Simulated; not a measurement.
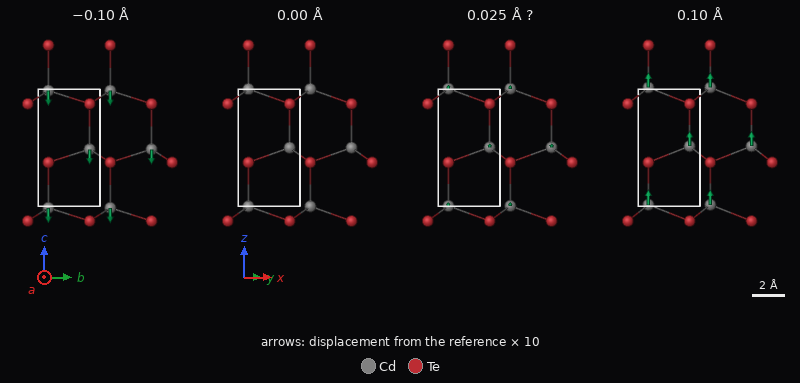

A scan of a crystal of CdTe (Cmc2_1): the whole Cd sublattice is shifted rigidly, along Cartesian [0 0 1], all else fixed. Style: ball-and-stick. Shown: the cell of the calculation, repeated 1 × 2 × 1 with one cell outlined, along the a axis. Green arrows: displacements from the reference.

Theory: DFT PBEsol, scalar-relativistic, plane waves, PAW. Set-up: plane-wave cutoff 420 eV; k-point mesh 6 × 6 × 4; occupations gaussian; smearing width 0.05 eV; no spin polarisation. Energies (free energies at the smearing named) are counted from the relaxed crystal.

| displacement (Å) | energy change (meV/cell) |
| --- | --- |
| −0.100 | 38.6 |
| −0.075 | 22.5 |
| −0.050 | 10.4 |
| 0.000 | 0.0 |
| 0.025 | ? |
| 0.075 | 26.3 |
| 0.100 | 48.6 |

Fill in the missing row.

A straight line between the two neighbours gives 8.8 meV/cell. A cubic through the four nearest rows (−0.050, 0.000, 0.075, 0.100) gives, with Lagrange weights, (−0.1000)(10.4) + (0.7500)(0.0) + (0.6000)(26.3) + (−0.2500)(48.6) = 2.6 meV/cell. The calculation gives 2.6 meV/cell, so the cubic is right to the digits shown and the straight line 6.2 meV/cell too high, as the curve bends upwards here.

The whole profile:

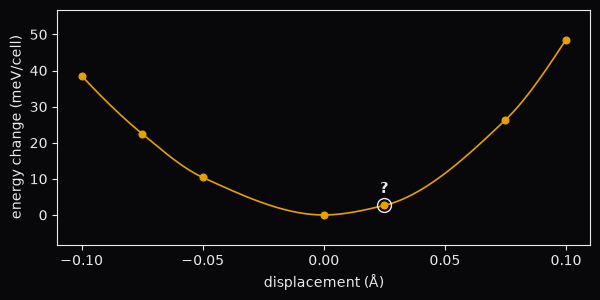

Cost: 7 of the runs behind this (PBEsol single point; inputs of 4 atoms) needed 15 to 20 s of wall time each (median 16 s), on one thread of AMD EPYC 7R13 (Zen 3). Launch command: `dft run input.yaml --threads 1 --pin off --max-ram 2560MiB --backend cpu --events-out ev --progress --plain --runs-dir out`. The hosts were shared, and the program was a development build.
